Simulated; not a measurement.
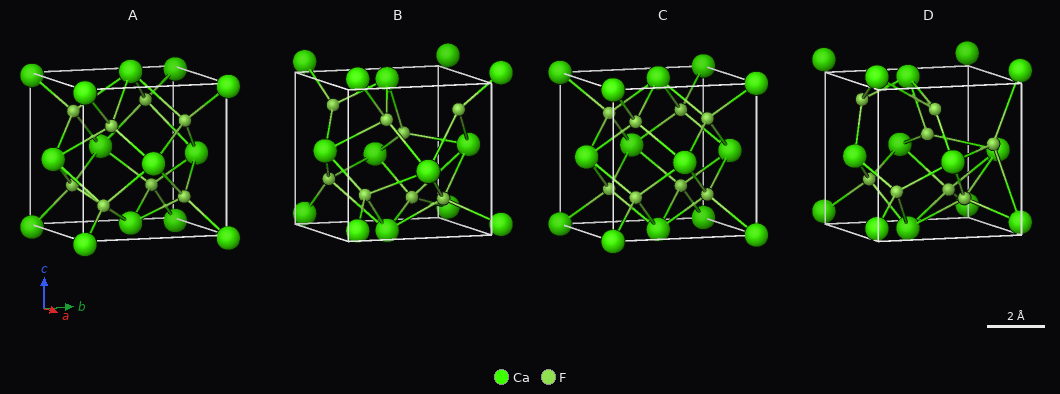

Molecular dynamics of a 12-atom cell of CaF2 (set up in Fm-3m), 562 fs long. The cell was cut from the crystal with space group Fm-3m. 4 frames in shuffled order; frame C is the first. A ball-and-stick model of the simulation cell, seen slightly off an axis. Atoms are followed out of the cell. Bonds to atoms that aren't drawn are left out.

All numbers below come from DFT PBEsol, scalar-relativistic, plane waves, PAW. Set-up: plane-wave cutoff 420 eV; k-point mesh 2 × 2 × 2; Fermi-Dirac smearing 0.3 eV; volume 1.05 times that of the reference cell; Langevin thermostat (NVT); set temperature 3500 K; time step 2.25 fs; friction 0.02 per fs.

> Put the frames in order of time.

C, A, B, D, at 0 fs, 22 fs, 112 fs, 562 fs; the root-mean-square distance from the start grows as 0.00, 0.29, 0.60, 0.86 Å. Root-mean-square distances from the starting positions over the second half, with the common drift of all atoms taken out: F 0.88 Å, Ca 0.47 Å. Against the typical shortest distance between atoms in the first frame, about 2.3 Å these are large excursions, but over 562 fs one can't yet tell strong vibration from the start of diffusion.

Cost: 17 min on 1 thread of Arm Neoverse V1 (shared host), peak memory 0.41 GiB.

PAW datasets: the set soft_1.
